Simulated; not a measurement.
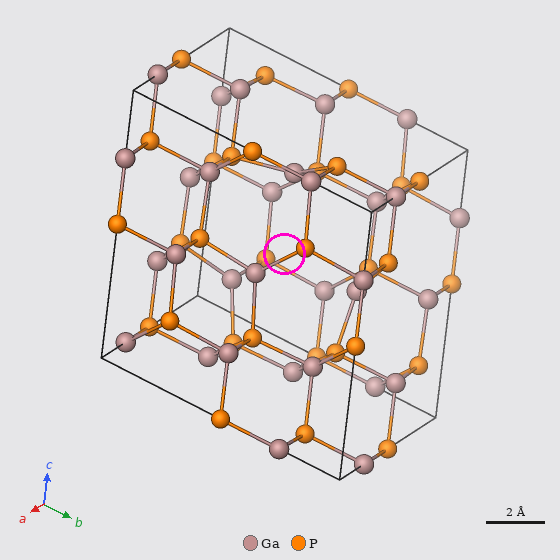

Structure drawing (ball-and-stick), viewed slightly off an axis. One supercell is framed, with atoms on its boundary repeated. The host is GaP, in a cell of 32 sites, and the cell carries a charge of +3. A ring marks the defect's site.

### Where does the cell differ from the host, and how?

A phosphorus vacancy. Around the empty site lie four Ga at about 2.9 Å.

All computed values are from DFT PBEsol, scalar-relativistic, plane waves, PAW. Settings: a 420 eV plane-wave basis, k-point mesh 2×2×2, Gaussian smearing of 0.02 eV, collinear spins.

### Does the cell have a net magnetic moment?

No net moment in this solution.

The atoms were relaxed in the host's cell with DFT PBEsol, scalar-relativistic, plane waves, PAW.

The PBEsol relaxation behind this (31 atoms in its input) took 3.7 min of wall time on 8 threads of Arm Neoverse V2, with a peak memory of 3.9 GiB. The machine was shared, so the time is rough. The program was a development build.
